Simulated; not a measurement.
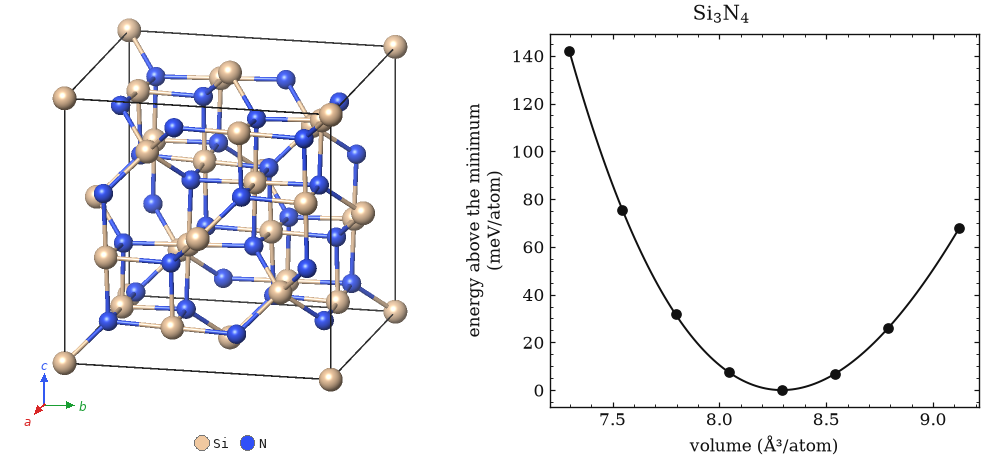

The figure shows the energy above the minimum against volume for Si₃N₄, space group Fd-3m (No. 227). The conventional cell is drawn beside the plot.

The given structure:
```cif
data_structure
_symmetry_space_group_name_H-M 'P 1'
_symmetry_Int_Tables_number 1
_cell_length_a 5.4758
_cell_length_b 5.4758
_cell_length_c 5.4758
_cell_angle_alpha 60.000
_cell_angle_beta 60.000
_cell_angle_gamma 60.000
_cell_volume 116.10
loop_
_atom_site_label
_atom_site_type_symbol
_atom_site_fract_x
_atom_site_fract_y
_atom_site_fract_z
_atom_site_occupancy
Si1 Si 0.12500 0.12500 0.62500 1
Si2 Si 0.12500 0.62500 0.12500 1
Si3 Si 0.62500 0.12500 0.12500 1
Si4 Si 0.12500 0.12500 0.12500 1
Si5 Si 0.75000 0.75000 0.75000 1
Si6 Si 0.50000 0.50000 0.50000 1
N1 N 0.36755 0.36755 0.36755 1
N2 N 0.35265 0.88245 0.88245 1
N3 N 0.88245 0.88245 0.35265 1
N4 N 0.88245 0.35265 0.88245 1
N5 N 0.36755 0.36755 0.89735 1
N6 N 0.36755 0.89735 0.36755 1
N7 N 0.88245 0.88245 0.88245 1
N8 N 0.89735 0.36755 0.36755 1
```

Method: third-order Birch-Murnaghan fit to density functional energies at scaled volumes of the given relaxed cell, shape and atoms relaxed at each volume (as far as symmetry leaves them free); energies count from the fitted minimum; plane waves with PAW datasets, Γ-centred k mesh. Level: PBEsol, no spin polarisation.

```csv
setting,value
wave cutoff,420 eV
k mesh,6×6×6
occupations,Gaussian
smearing width,0.02 eV
```

From this curve and the settings, what does the calculation give for the pressure and gap on the k mesh at the same points?

The pressure falls from 50.97 GPa at volume 7.298 Å³/atom to −24.08 GPa at 9.122 Å³/atom, and changes sign near 8.29 Å³/atom. The gap on the k mesh stays open and runs from 3.791 eV at volume 7.298 Å³/atom to 2.933 eV at 9.122 Å³/atom.

```
volume (Å³/atom)  pressure (GPa)  gap on the k mesh (eV)
           7.298           50.97                   3.791
           7.546           35.15                   3.662
           7.795           21.58                   3.532
           8.044            9.94                   3.407
           8.293           -0.04                   3.288
           8.542           -8.61                   3.175
           8.790          -15.93                   3.068
           9.122          -24.08                   2.933
```

Wall times with 14 atoms in the input, where recorded: PBEsol relaxation (7 runs), 4.7 to 6.3 s each on 4 threads of Intel Xeon Platinum 8488C (Sapphire Rapids); PBEsol cell relaxation, 23 s on 4 threads of Arm Neoverse N1. Launch command of the longest: `dft run input.yaml --threads 4 --pin off --max-ram 12288MiB --backend cpu --events-out ev --progress --plain --runs-dir out`. Each time covers all that its run computed. The hosts were shared with other jobs. The program was a development build.
